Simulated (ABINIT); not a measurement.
Bethe–Salpeter calculation of KZnF3 (part 2 of 2)

Continued. System: KZnF3 (Pm-3m, 5 atoms in the cell). Method: Kohn-Sham DFT of a periodic cell, PBE, SPMS NC PBE v1.0, BSE, no spin polarisation (ABINIT 10.8.3); cutoff 1088.46 eV, 4×4×4 k-mesh, fixed occupations. The structure derives from an entry of the Crystallography Open Database.

Geometry of the input (Å; fractional positions):
```
4.1222  0.0000  0.0000
0.0000  4.1222  0.0000
0.0000  0.0000  4.1222
Zn 0.5000  0.5000  0.5000
K  0.0000  0.0000  0.0000
F  0.5000  0.0000  0.5000
F  0.0000  0.5000  0.5000
F  0.5000  0.5000  0.0000
```

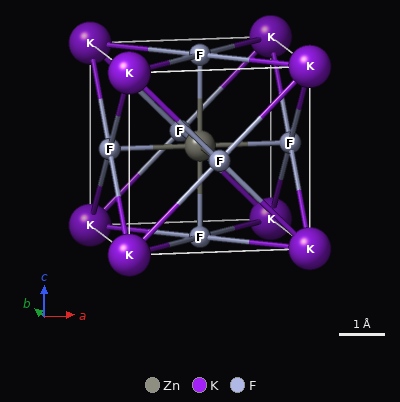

**Figure 1.** The structure (ball-and-stick view of the cell of the calculation, seen slightly off an axis). An atom can appear more than once, as a periodic image.

**What the program printed, continued**
```
 ----iterations are completed or convergence reached----

 Mean square residual over all n,k,spin=   52.421E-19; max=  43.495E-17
 reduced coordinates (array xred) for    5 atoms
       0.500000000000      0.500000000000      0.500000000000
       0.000000000000      0.000000000000      0.000000000000
       0.500000000000      0.000000000000      0.500000000000
       0.000000000000      0.500000000000      0.500000000000
       0.500000000000      0.500000000000      0.000000000000
 rms dE/dt=  0.0000E+00; max dE/dt=  0.0000E+00; dE/dt below (all hartree)
    1       0.000000000000      0.000000000000      0.000000000000
    2       0.000000000000      0.000000000000      0.000000000000
    3       0.000000000000      0.000000000000      0.000000000000
    4       0.000000000000      0.000000000000      0.000000000000
    5       0.000000000000      0.000000000000      0.000000000000

 cartesian coordinates (angstrom) at end:
    1      2.06111675861440     2.06111675861440     2.06111675861440
    2      0.00000000000000     0.00000000000000     0.00000000000000
    3      2.06111675861440     0.00000000000000     2.06111675861440
    4      0.00000000000000     2.06111675861440     2.06111675861440
    5      2.06111675861440     2.06111675861440     0.00000000000000

 cartesian forces (hartree/bohr) at end:
    1     -0.00000000000000    -0.00000000000000    -0.00000000000000
    2     -0.00000000000000    -0.00000000000000    -0.00000000000000
    3     -0.00000000000000    -0.00000000000000    -0.00000000000000
    4     -0.00000000000000    -0.00000000000000    -0.00000000000000
    5     -0.00000000000000    -0.00000000000000    -0.00000000000000
 frms,max,avg= 0.0000000E+00 0.0000000E+00   0.000E+00  0.000E+00  0.000E+00 h/b

 cartesian forces (eV/Angstrom) at end:
    1     -0.00000000000000    -0.00000000000000    -0.00000000000000
    2     -0.00000000000000    -0.00000000000000    -0.00000000000000
    3     -0.00000000000000    -0.00000000000000    -0.00000000000000
    4     -0.00000000000000    -0.00000000000000    -0.00000000000000
    5     -0.00000000000000    -0.00000000000000    -0.00000000000000
 frms,max,avg= 0.0000000E+00 0.0000000E+00   0.000E+00  0.000E+00  0.000E+00 e/A
 length scales=  1.000000000000  1.000000000000  1.000000000000 bohr
              =  0.529177210544  0.529177210544  0.529177210544 angstroms
 Fermi (or HOMO) energy (hartree) =   0.00377   Average Vxc (hartree)=  -0.36073
 Eigenvalues (hartree) for nkpt=  10  k points:
 kpt#   1, nband= 25, wtk=  0.01563, kpt=  0.0000  0.0000  0.0000 (reduced coord)
  -4.49587   -2.81108   -2.81108   -2.81108   -0.97883   -0.76559   -0.74513   -0.74513
  -0.37167   -0.37167   -0.37167   -0.12696   -0.12696   -0.12696   -0.12299   -0.12299
  -0.12299   -0.11190   -0.11190   -0.05350   -0.05350   -0.05350   -0.04751   -0.04751
  -0.04751
 prteigrs : prtvol=0 or 1, do not print more k-points.

--- !EnergyTerms
iteration_state     : {dtset: 1, }
comment             : Components of total free energy in Hartree
kinetic             :  1.37053755383599E+02
hartree             :  1.13708037116482E+02
xc                  : -4.33805981153335E+01
Ewald energy        : -1.63195924244187E+02
psp_core            :  8.00623401266617E+00
local_psp           : -2.81701554224353E+02
non_local_psp       : -7.16891895798877E+01
total_energy        : -3.01199239651014E+02
total_energy_eV     : -8.19604884713953E+03
band_energy         : -3.71650383661953E+01
...

 Cartesian components of stress tensor (hartree/bohr^3)
  sigma(1 1)=  1.80926087E-08  sigma(3 2)=  0.00000000E+00
  sigma(2 2)=  1.80926087E-08  sigma(3 1)=  0.00000000E+00
  sigma(3 3)=  1.80926087E-08  sigma(2 1)=  0.00000000E+00

-Cartesian components of stress tensor (GPa)         [Pressure= -5.3230E-04 GPa]
- sigma(1 1)=  5.32302927E-04  sigma(3 2)=  0.00000000E+00
- sigma(2 2)=  5.32302927E-04  sigma(3 1)=  0.00000000E+00
- sigma(3 3)=  5.32302926E-04  sigma(2 1)=  0.00000000E+00

================================================================================
== DATASET  2 ==================================================================

--- !DatasetInfo
iteration_state: {dtset: 2, }
dimensions: {natom: 5, nkpt: 64, mband: 35, nsppol: 1, nspinor: 1, nspden: 1, mpw: 5742, }
cutoff_energies: {ecut:  40.0, pawecutdg:  -1.0, }
electrons: {nelect:   5.00000000E+01, charge:   0.00000000E+00, occopt:   1.00000000E+00, tsmear:   1.00000000E-02, }
meta: {optdriver: 0, ionmov: 0, optcell: 0, iscf: -2, paral_kgb: 0, }
...

 mkfilename : getden/=0, take file _DEN from output of DATASET   1.

 Exchange-correlation functional for the present dataset will be:
  GGA: Perdew-Burke-Ernzerhof functional - ixc=11
  J.P.Perdew, K.Burke, M.Ernzerhof, PRL 77, 3865 (1996)

 Real(R)+Recip(G) space primitive vectors, cartesian coordinates (Bohr,Bohr^-1):
 R(1)=  7.7898924  0.0000000  0.0000000  G(1)=  0.1283715  0.0000000  0.0000000
 R(2)=  0.0000000  7.7898924  0.0000000  G(2)=  0.0000000  0.1283715  0.0000000
 R(3)=  0.0000000  0.0000000  7.7898924  G(3)=  0.0000000  0.0000000  0.1283715
 Unit cell volume ucvol=  4.7270955E+02 bohr^3
 Angles (23,13,12)=  9.00000000E+01  9.00000000E+01  9.00000000E+01 degrees

 getcut: wavevector=  0.0000  0.0000  0.0000  ngfft=  48  48  48
         ecut(hartree)=     40.000   => boxcut(ratio)=   2.16429
--------------------------------------------------------------------------------

================================================================================
 Non-SCF case, kpt    1 (  0.02750  0.05250  0.07750), residuals and eigenvalues=
  3.67E-13  7.11E-13  5.17E-13  3.06E-13  8.72E-13  1.98E-13  8.95E-13  5.40E-13
  1.65E-13  2.24E-13  5.94E-13  3.90E-13  9.53E-13  2.94E-13  4.44E-13  7.10E-13
  3.80E-13  4.02E-13  2.81E-13  3.85E-13  2.00E-13  1.91E-13  3.21E-13  2.56E-13
  3.78E-13  7.50E-13  3.68E-13  9.46E-13  6.45E-13  6.66E-13  5.54E-13  2.34E-13
  5.64E-09  1.68E-08  4.23E-09
 -4.4959E+00 -2.8111E+00 -2.8111E+00 -2.8111E+00 -9.7877E-01 -7.6520E-01
 -7.4537E-01 -7.4520E-01 -3.7175E-01 -3.7161E-01 -3.7146E-01 -1.3580E-01
 -1.3163E-01 -1.2878E-01 -1.2355E-01 -1.2352E-01 -1.2225E-01 -1.0781E-01
 -1.0284E-01 -5.4134E-02 -5.3563E-02 -5.3053E-02 -5.0492E-02 -4.7250E-02
 -4.6364E-02  1.5280E-01  3.4118E-01  3.4134E-01  3.5486E-01  4.1911E-01
  4.1931E-01  4.1981E-01  5.1481E-01  5.1935E-01  5.2374E-01
 prteigrs : prtvol=0 or 1, do not print more k-points.

--- !ResultsGS
iteration_state: {dtset: 2, }
comment   : Summary of ground state results
lattice_vectors:
- [  7.7898924,   0.0000000,   0.0000000, ]
- [  0.0000000,   7.7898924,   0.0000000, ]
- [  0.0000000,   0.0000000,   7.7898924, ]
lattice_lengths: [   7.78989,    7.78989,    7.78989, ]
lattice_angles: [ 90.000,  90.000,  90.000, ] # degrees, (23, 13, 12)
lattice_volume:   4.7270955E+02
convergence: {deltae:  0.000E+00, res2:  0.000E+00, residm:  9.990E-13, diffor:  0.000E+00, }
etotal    :  -3.01199240E+02
entropy   :   0.00000000E+00
fermie    :   3.76723520E-03
cartesian_stress_tensor: null
pressure_GPa: null
xred      :
- [  5.0000E-01,   5.0000E-01,   5.0000E-01, Zn]
- [  0.0000E+00,   0.0000E+00,   0.0000E+00,  K]
- [  5.0000E-01,   0.0000E+00,   5.0000E-01,  F]
- [  0.0000E+00,   5.0000E-01,   5.0000E-01,  F]
- [  5.0000E-01,   5.0000E-01,   0.0000E+00,  F]
cartesian_forces: null
force_length_stats: {min: null, max: null, mean: null, }
...

 Integrated electronic density in atomic spheres:
 ------------------------------------------------
 Atom  Sphere_radius  Integrated_density
    1        2.00000         18.04186278
    2        2.00000          6.91766633
    3        2.00000          7.04501294
    4        2.00000          7.04501294
    5        2.00000          7.04501294
================================================================================

 ----iterations are completed or convergence reached----

 Mean square residual over all n,k,spin=   52.404E-14; max=  99.903E-14
 reduced coordinates (array xred) for    5 atoms
       0.500000000000      0.500000000000      0.500000000000
       0.000000000000      0.000000000000      0.000000000000
       0.500000000000      0.000000000000      0.500000000000
       0.000000000000      0.500000000000      0.500000000000
       0.500000000000      0.500000000000      0.000000000000

 cartesian coordinates (angstrom) at end:
    1      2.06111675861440     2.06111675861440     2.06111675861440
    2      0.00000000000000     0.00000000000000     0.00000000000000
    3      2.06111675861440     0.00000000000000     2.06111675861440
    4      0.00000000000000     2.06111675861440     2.06111675861440
    5      2.06111675861440     2.06111675861440     0.00000000000000
 length scales=  1.000000000000  1.000000000000  1.000000000000 bohr
              =  0.529177210544  0.529177210544  0.529177210544 angstroms
 Eigenvalues (hartree) for nkpt=  64  k points:
 kpt#   1, nband= 35, wtk=  0.01563, kpt=  0.0275  0.0525  0.0775 (reduced coord)
  -4.49587   -2.81108   -2.81108   -2.81108   -0.97877   -0.76520   -0.74537   -0.74520
  -0.37175   -0.37161   -0.37146   -0.13580   -0.13163   -0.12878   -0.12355   -0.12352
  -0.12225   -0.10781   -0.10284   -0.05413   -0.05356   -0.05305   -0.05049   -0.04725
  -0.04636    0.15280    0.34118    0.34134    0.35486    0.41911    0.41931    0.41981
   0.51481    0.51935    0.52374
 prteigrs : prtvol=0 or 1, do not print more k-points.

================================================================================
== DATASET  3 ==================================================================

--- !DatasetInfo
iteration_state: {dtset: 3, }
dimensions: {natom: 5, nkpt: 64, mband: 29, nsppol: 1, nspinor: 1, nspden: 1, mpw: 2850, }
cutoff_energies: {ecut:  25.0, pawecutdg:  -1.0, }
electrons: {nelect:   5.00000000E+01, charge:   0.00000000E+00, occopt:   1.00000000E+00, tsmear:   1.00000000E-02, }
meta: {optdriver: 99, bs_calctype: 1, bs_algorithm: 2, }
...

 mkfilename : getwfk/=0, take file _WFK from output of DATASET   2.

 mkfilename : getden/=0, take file _DEN from output of DATASET   1.

 Exchange-correlation functional for the present dataset will be:
  GGA: Perdew-Burke-Ernzerhof functional - ixc=11
  J.P.Perdew, K.Burke, M.Ernzerhof, PRL 77, 3865 (1996)

 Exciton: Calculation of dielectric properties by solving the Bethe-Salpeter equation
 in frequency domain and reciprocal space on a transitions basis set.
 Based on a program developed by L. Reining, V. Olevano, F. Sottile,
 S. Albrecht, and G. Onida. Incorporated in ABINIT by M. Giantomassi.

 Real(R)+Recip(G) space primitive vectors, cartesian coordinates (Bohr,Bohr^-1):
 R(1)=  7.7898924  0.0000000  0.0000000  G(1)=  0.1283715  0.0000000  0.0000000
 R(2)=  0.0000000  7.7898924  0.0000000  G(2)=  0.0000000  0.1283715  0.0000000
 R(3)=  0.0000000  0.0000000  7.7898924  G(3)=  0.0000000  0.0000000  0.1283715
 Unit cell volume ucvol=  4.7270955E+02 bohr^3
 Angles (23,13,12)=  9.00000000E+01  9.00000000E+01  9.00000000E+01 degrees

--- Pseudopotential description ------------------------------------------------
- pspini: atom type   1  psp file is ./30_Zn_20_1.9_2.3_pbe_n_v1.0.psp8
  30.00000  20.00000    220722                znucl, zion, pspdat
    8   11    2    4       600   0.00000      pspcod,pspxc,lmax,lloc,mmax,r2well
    5.99000000000000    2.50000000000000    0.00000000000000   rchrg,fchrg,qchrg
     nproj     2     2     2
     extension_switch     1

- pspini: atom type   2  psp file is ./19_K_9_2.2_2.7_pbe_n_v1.0.psp8
  19.00000   9.00000    210704                znucl, zion, pspdat
    8   11    2    4       400   0.00000      pspcod,pspxc,lmax,lloc,mmax,r2well
    3.99000000000000    5.00000000000000    0.00000000000000   rchrg,fchrg,qchrg
     nproj     2     2     2
     extension_switch     1

- pspini: atom type   3  psp file is ./09_F_7_1.5_1.5_pbe_n_v1.0.psp8
   9.00000   7.00000    211015                znucl, zion, pspdat
    8   11    2    4       600   0.00000      pspcod,pspxc,lmax,lloc,mmax,r2well
    5.99000000000000    2.50000000000000    0.00000000000000   rchrg,fchrg,qchrg
     nproj     2     2     1
     extension_switch     1

--------------------------------------------------------------------------------

 ==== K-mesh for the wavefunctions ====
 Number of points in the irreducible wedge :    64
 Reduced coordinates and weights :

     1)     2.75000000E-02  5.25000000E-02  7.75000000E-02       0.01563
     2)     2.77500000E-01  5.25000000E-02  7.75000000E-02       0.01563
     3)    -4.72500000E-01  5.25000000E-02  7.75000000E-02       0.01563
     4)    -2.22500000E-01  5.25000000E-02  7.75000000E-02       0.01563
   [... 60 further points ...]

 Together with 48 symmetry operations and time-reversal symmetry
 yields    64 points in the full Brillouin Zone.

 ==== Q-mesh for the screening function ====
 Number of points in the irreducible wedge :    10
 Reduced coordinates and weights :

     1)     0.00000000E+00  0.00000000E+00  0.00000000E+00       0.01563
     2)     2.50000000E-01  0.00000000E+00  0.00000000E+00       0.09375
     3)     5.00000000E-01  0.00000000E+00  0.00000000E+00       0.04688
     4)     2.50000000E-01  2.50000000E-01  0.00000000E+00       0.18750
     5)     5.00000000E-01  2.50000000E-01  0.00000000E+00       0.18750
     6)     5.00000000E-01  5.00000000E-01  0.00000000E+00       0.04688
     7)     2.50000000E-01  2.50000000E-01  2.50000000E-01       0.12500
     8)     5.00000000E-01  2.50000000E-01  2.50000000E-01       0.18750
     9)     5.00000000E-01  5.00000000E-01  2.50000000E-01       0.09375
    10)     5.00000000E-01  5.00000000E-01  5.00000000E-01       0.01563

 Together with 48 symmetry operations and time-reversal symmetry
 yields    64 points in the full Brillouin Zone.

 vcoul_init : cutoff-mode = AUXILIARY_FUNCTION
 q-points for optical limit:   1
     1)      0.000010    0.000020    0.000030
 setmesh: FFT mesh size selected  =    24x   24x   24
          total number of points  =        13824

 ==== Fundamental parameters for the solution of the Bethe-Salpeter equation: ====
 Algorithm: Haydock technique.
 Dimension of the v, W matrices,  npweps  = 123
 Cutoff for the wavefunctions,    npwwfn  = 2801
 Number of k-points in the IBZ,   nkibz   = 64
 Highest empty band included,     nband   = 29
 === Spin UP ===
 Number of resonant transitions          768
 Lowest occupied state                   23
 Highest occupied state                  25
 Lowest unoccupied state                 26
 Highest unoccupied state                29
 Minimum frequency [eV]           Emin    =   0.00
 Maximum frequency [eV]           Emax    =  13.00
 Frequency step [eV]              dE      =   0.05
 Lorentzian broadening [eV]       eta     =   0.10
 RPA L0 with KS energies and KS wavefunctions
 Local fields effects (v term) included
 Excitonic effects (W term) included
 Full W_GG' included
 W is approximated with the model dielectric function
 Resonant-only calculation (Hermitian case)

 Calculating epsilon_Macro(q-->0,w), along the following directions:
 q = (  1.239800  0.000000  0.000000) [r.l.u.]
 q = (  0.000000  1.239800  0.000000) [r.l.u.]
 q = (  0.000000  0.000000  1.239800) [r.l.u.]
 q = (  1.239800  0.000000  0.000000) [r.l.u.]
 q = (  0.000000  1.239800  0.000000) [r.l.u.]
 q = (  0.000000  0.000000  1.239800) [r.l.u.]
 Number of electrons calculated from density =   49.9964; Expected =   50.0000
 average of density, n =  0.105766
 r_s =    1.3118
 omega_plasma =   31.3709 [eV]

 Writing KS-RPA macroscopic dielectric function without local fields to file: runo_DS3_RPA_NLF_MDF
 Writing GW-RPA macroscopic dielectric function without local fields to file: runo_DS3_GW_NLF_MDF
 >>> Haydock algorithm converged twice within haydock_tol=   2.00E-02 after less than 100 iterations.
 >>> Haydock algorithm converged twice within haydock_tol=   2.00E-02 after less than 100 iterations.
 >>> Haydock algorithm converged twice within haydock_tol=   2.00E-02 after less than 100 iterations.
 >>> Haydock algorithm converged twice within haydock_tol=   2.00E-02 after less than 100 iterations.
 >>> Haydock algorithm converged twice within haydock_tol=   2.00E-02 after less than 100 iterations.
 >>> Haydock algorithm converged twice within haydock_tol=   2.00E-02 after less than 100 iterations.
 Writing EXC Macroscopic dielectric function to file: runo_DS3_EXC_MDF

 Macroscopic dielectric function:
 omega [eV] <KS_RPA_nlf>  <GW_RPA_nlf>  <BSE>
   0.0000   1.4067   0.0000   1.4067   0.0000   1.5698   0.0000
   0.0500   1.4067   0.0001   1.4067   0.0001   1.5699   0.0002
   0.1000   1.4068   0.0001   1.4068   0.0001   1.5700   0.0004
   0.1500   1.4069   0.0002   1.4069   0.0002   1.5703   0.0006
   0.2000   1.4070   0.0003   1.4070   0.0003   1.5706   0.0008
   0.2500   1.4072   0.0004   1.4072   0.0004   1.5711   0.0010
   0.3000   1.4073   0.0004   1.4073   0.0004   1.5717   0.0012
   0.3500   1.4076   0.0005   1.4076   0.0005   1.5723   0.0014
   0.4000   1.4078   0.0006   1.4078   0.0006   1.5731   0.0017
   0.4500   1.4081   0.0006   1.4081   0.0006   1.5740   0.0019

== END DATASET(S) ==============================================================
================================================================================

 -outvars: echo values of variables after computation  --------
            acell      1.0000000000E+00  1.0000000000E+00  1.0000000000E+00 Bohr
           etotal1    -3.0119923965E+02
           etotal3     0.0000000000E+00
            fcart1    -0.0000000000E+00 -0.0000000000E+00 -0.0000000000E+00
                      -0.0000000000E+00 -0.0000000000E+00 -0.0000000000E+00
                      -0.0000000000E+00 -0.0000000000E+00 -0.0000000000E+00
                      -0.0000000000E+00 -0.0000000000E+00 -0.0000000000E+00
                      -0.0000000000E+00 -0.0000000000E+00 -0.0000000000E+00
            fcart3     0.0000000000E+00  0.0000000000E+00  0.0000000000E+00
                       0.0000000000E+00  0.0000000000E+00  0.0000000000E+00
                       0.0000000000E+00  0.0000000000E+00  0.0000000000E+00
                       0.0000000000E+00  0.0000000000E+00  0.0000000000E+00
                       0.0000000000E+00  0.0000000000E+00  0.0000000000E+00
            rprim      7.7898923746E+00  0.0000000000E+00  0.0000000000E+00
                       0.0000000000E+00  7.7898923746E+00  0.0000000000E+00
                       0.0000000000E+00  0.0000000000E+00  7.7898923746E+00
           strten1     1.8092608738E-08  1.8092608731E-08  1.8092608727E-08
                       0.0000000000E+00  0.0000000000E+00  0.0000000000E+00
           strten3     0.0000000000E+00  0.0000000000E+00  0.0000000000E+00
                       0.0000000000E+00  0.0000000000E+00  0.0000000000E+00
           xangst      2.0611167586E+00  2.0611167586E+00  2.0611167586E+00
                       0.0000000000E+00  0.0000000000E+00  0.0000000000E+00
                       2.0611167586E+00  0.0000000000E+00  2.0611167586E+00
                       0.0000000000E+00  2.0611167586E+00  2.0611167586E+00
                       2.0611167586E+00  2.0611167586E+00  0.0000000000E+00
             xred      5.0000000000E-01  5.0000000000E-01  5.0000000000E-01
                       0.0000000000E+00  0.0000000000E+00  0.0000000000E+00
                       5.0000000000E-01  0.0000000000E+00  5.0000000000E-01
                       0.0000000000E+00  5.0000000000E-01  5.0000000000E-01
                       5.0000000000E-01  5.0000000000E-01  0.0000000000E+00
 Calculation completed.
```

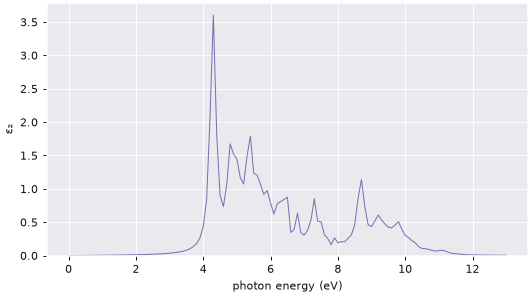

**Figure 2.** Imaginary part of the dielectric function (first component that the program prints). The highest peak, 3.6, lies at 4.30 eV.

Run time: the ABINIT run behind this (5 atoms in its input) took 5.3 min of wall time on one thread of AMD EPYC 9R45 (Zen 5). The command was `abinit run.abi > log 2>&1`. The host was shared with other jobs.
